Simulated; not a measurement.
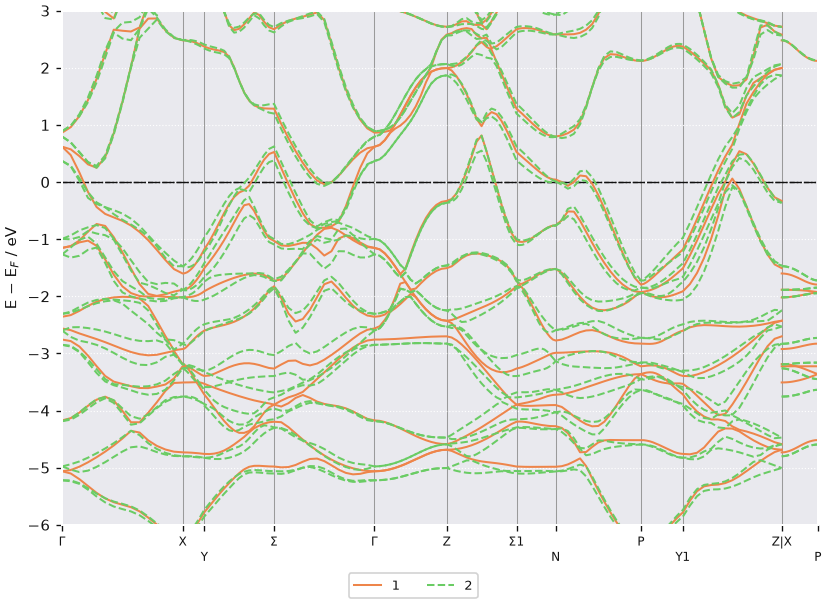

Band structures of CaIrSi₃, space group I4mm (No. 107), 5 atoms in the primitive cell (a = 4.189 Å, c = 9.887 Å (tetragonal axes)), by two methods on the same cell. Each is counted from its own Fermi level.

Which curve is which? The methods: PBEsol, PBEsol+SOC.

Answer. 1 is PBEsol; 2 is PBEsol+SOC. PBEsol gives a metal and PBEsol+SOC gives a metal. Spin-orbit coupling splits levels that are degenerate without it.

Settings. PBEsol: built-in PAW, no spin polarisation, no spin-orbit coupling, 7×7×7 k mesh, 420 eV cutoff, Fermi-Dirac smearing of 0.05 eV. PBEsol+SOC: built-in PAW, spin-orbit coupling, no magnetisation, 7×7×7 k mesh, 420 eV cutoff, Fermi-Dirac smearing of 0.05 eV.

In reduced coordinates of the cell that was run, X is (0, 0, 0.5), Y is (−0.09, 0.09, 0.5), Σ is (−0.295, 0.295, 0.295), Z is (0.5, 0.5, −0.5), Σ1 is (0.295, 0.705, −0.295), N is (0, 0.5, 0), P is (0.25, 0.25, 0.25) and Y1 is (0.5, 0.5, −0.09). Bands are joined in order of energy. The PAW data sets were made with another functional. The cell is a database's computed one.

Wall-clock times with 5 atoms in the input: PBEsol band structure, 22 s; PBEsol band structure with spin-orbit coupling, 2.8 min. They ran on 2 threads of Arm Neoverse V1. The times give a sense of scale, and aren't a controlled comparison. The hosts were shared, and the program was a development build.
